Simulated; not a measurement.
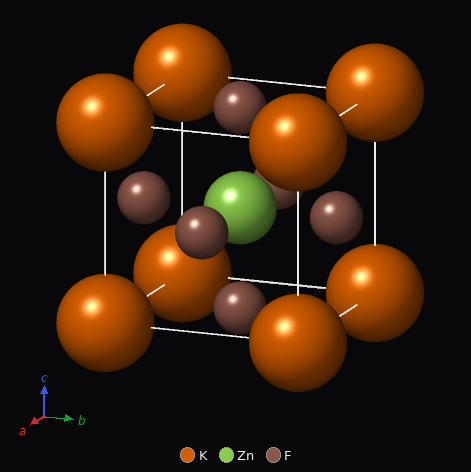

Spheres-only representation of a periodic structure, projected slightly off an axis. One conventional unit cell is framed, with atoms on its boundary repeated.

KZnF3, cubic perovskite, space group Pm-3m (No. 221), a = 4.046 Å, b = 4.046 Å, c = 4.046 Å, α = 90.00°, β = 90.00°, γ = 90.00°. Its origin is a structure as deposited in the Crystallography Open Database. Earlier steps of the study may have refined or changed the cell and positions. An electronic-structure calculation with the program was run on it.

This one geometry was computed with an electronic-structure code (DFT, plane waves, PAW) at six levels of theory: PBE0, HSE06, r2SCAN, Hartree-Fock, dielectric-dependent PBE0 (fraction 1/eps_inf of PBE) and LDA. It was relaxed beforehand with r2SCAN.

Question: Which level gives the highest pressure at this volume, and what does that say about its equilibrium volume?

Answer: Highest: Hartree-Fock (3.1 GPa), which points to the largest equilibrium volume. Lowest, with the smallest volume: LDA (-4.6 GPa). Levels within 0.5 GPa of each other can't be told apart.

Question: How does the band gap change with the level of theory?

Answer: LDA: a gap of 3.64 eV, indirect; r2SCAN: a gap of 4.64 eV, indirect; HSE06: a gap of 6.36 eV, indirect; PBE0: a gap of 7.11 eV, indirect; dielectric-dependent PBE0 (fraction 1/eps_inf of PBE): a gap of 9.33 eV, indirect; Hartree-Fock: a gap of 17.22 eV, indirect.

Question: Collect the results in a table.

Answer:
| level | cutoff (eV) | k-mesh of the run's cell | gap (eV) | pressure (GPa) |
| --- | --- | --- | --- | --- |
| PBE0 | 420 | 4×4×4 | 7.11 | 1.8 |
| HSE06 | 420 | 4×4×4 | 6.36 | 2.0 |
| r2SCAN | 500 | 6×6×6 | 4.64 | 0.0 |
| Hartree-Fock | 420 | 4×4×4 | 17.22 | 3.1 |
| dielectric-dependent PBE0 (fraction 1/eps_inf of PBE) | 420 | 4×4×4 | 9.33 | 0.0 |
| LDA | 420 | 6×6×6 | 3.64 | -4.6 |

Gaps are taken on the k-mesh, the band path or extra points of each run.

Timing: 6 timed runs behind this (inputs of 5 atoms) needed 1.1 to 24 s of wall time each (median 18 s), on 2 threads of AMD EPYC 7R13 (Zen 3), plus one NVIDIA H100 GPU for 4 of the runs. Of these: LDA single point, 1.1 s on 2 threads; r2SCAN single point, 2.5 s on 2 threads; PBE0 single point, 18 s on one NVIDIA H100 GPU, with 2 threads; HSE06 single point, 19 s on one NVIDIA H100 GPU, with 2 threads. Each time covers all that its run computed. The hosts were shared, so the times are rough. The program was a development build.
